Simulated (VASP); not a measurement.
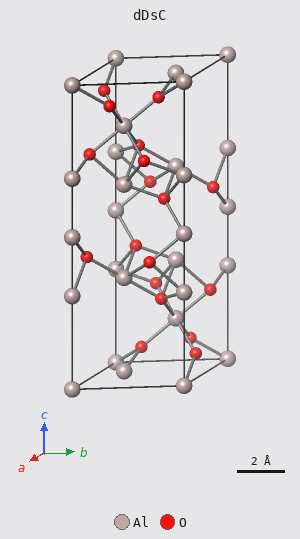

A crystal of Al$_{2}$O$_{3}$ (set up in R-3), relaxed (cell and atoms) with several dispersion corrections. The picture shows the result with dDsC. The picture is a ball-and-stick view of the conventional cell (3 times the calculation's cell), seen slightly off an axis. Lengths and directions refer to the drawn axes.

Computed with VASP 6.6.1: revPBE, VASP PAW PBE potentials, recommended. Settings: plane-wave cutoff 600 eV; k-point mesh 5 × 5 × 5; occupations fermi-dirac; smearing width 0.05 eV; no spin polarisation.

```tsv
dispersion correction	volume (Å³/atom)	a (Å)	c (Å)
D3(BJ)	?	?	?
dDsC	8.913	4.799	13.407
D4	8.890	4.805	13.339
D2	9.008	4.835	13.347
D3	9.025	4.825	13.427
none	9.347	4.871	13.649
```

One row is withheld. What does the calculation give there?

With D3(BJ) the volume falls between dDsC (8.913) and D2 (9.008). The calculation gives 8.948 Å³/atom (a = 4.814 Å, c = 13.376 Å). In order of volume: D4 < dDsC < D3(BJ) < D2 < D3 < none; the spread is 5.1 %.

Cost: 6 timed runs behind this (inputs of 10 atoms) needed 4.1 to 6.1 min of wall time each (median 4.9 min), on one MPI rank of AMD EPYC 9R45 (Zen 5). Among them: revPBE+D3 cell relaxation, 4.1 min; revPBE cell relaxation, 6.1 min. The times give a sense of scale, and aren't a controlled comparison. The hosts were shared, so the times are rough.
